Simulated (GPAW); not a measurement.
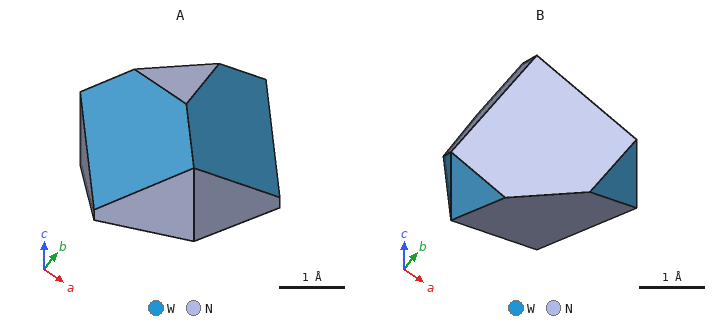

Computed Voronoi cells of the 2 sites of this structure, drawn to one scale and in one orientation; each face has the colour of the neighbour behind it.

WN2, space group P-6m2 (No. 187), a = 2.916 Å, b = 2.916 Å, c = 3.901 Å, α = 90.00°, β = 90.00°, γ = 120.00°

```tsv
site	Wyckoff	x	y	z
W	1f	0.6667	0.3333	0.5000
N	2g	0.0000	0.0000	0.1818
```

Source: a cell listed in the Materials Project, as set up for an electronic-structure calculation.

Which cell belongs to which site?

Answer. A is N (11 faces above 1 % of the solid angle, 9.7 Å³, facing N 55 %, W 45 %); B is W (12 faces above 1 % of the solid angle, 9.4 Å³, mostly facing N).

Cost: the PBE single point behind this (3 atoms in its input) took 35 s of wall time on one thread of Arm Neoverse V1. The host was shared, so the time is rough.
